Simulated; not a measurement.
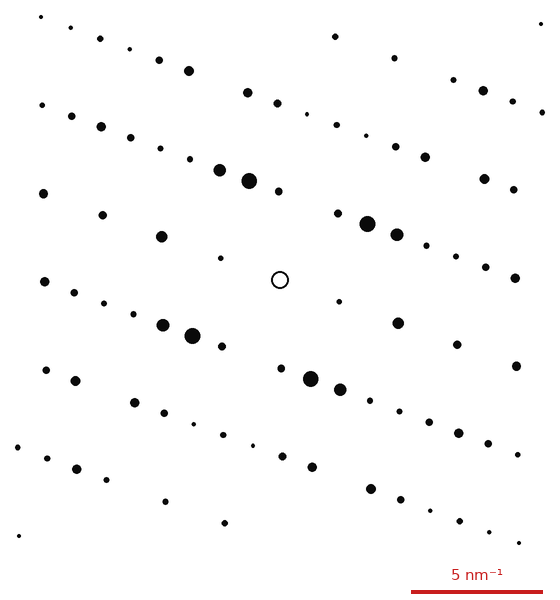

Kinematic zone-axis pattern, calculated for 100 keV electrons with B = 0.5 Å².

It belongs to ZrNbP, space group Pnma (No. 62), a = 6.913 Å, b = 3.575 Å, c = 8.325 Å. Structure: coordinates from a relaxation with DFT, PAW plane waves, pbe.

```json
{"atom": "P", "site": "4c", "symmetry": ".m.", "x": "0.2610", "y": "0.2500", "z": "0.6423"}
{"atom": "Nb", "site": "4c", "symmetry": ".m.", "x": "0.1383", "y": "0.2500", "z": "0.9403"}
{"atom": "Zr", "site": "4c", "symmetry": ".m.", "x": "0.0345", "y": "0.2500", "z": "0.3312"}
```

**Which low-index zone axis gives this pattern?**

The spots form a rectangular net whose two shortest vectors correspond to d = 8.33 Å and 3.18 Å, 90.0° apart. They index as 0 0 1 (itself extinct) and 1 -1 0 (itself extinct), so the zone axis is [110] (or an equivalent direction of <110>).

**Which reflections of this zone are missing, and why?**

A glide plane extinguishes reflections such as 1 -1 0, 3 -3 0; a screw axis and a glide plane both extinguish reflections such as 0 0 1, 0 0 3, 0 0 5; reflections such as 2 -2 -4, 2 -2 4 are allowed by the space group alone, but for these atoms absent or too weak to see. In a thicker crystal double diffraction can put intensity into those places emptied by glide planes or screw axes that lie on the net of the visible spots, but never into those emptied by centring.

Cost: the run behind this (12 atoms in its input) took 2.5 min of wall time on 2 threads of Arm Neoverse V1. The command was `dft run input.yaml --threads 2 --pin off --max-ram 3584MiB --backend cpu --events-out ev --progress --plain --runs-dir out`. The host was shared, and the program was a development build.
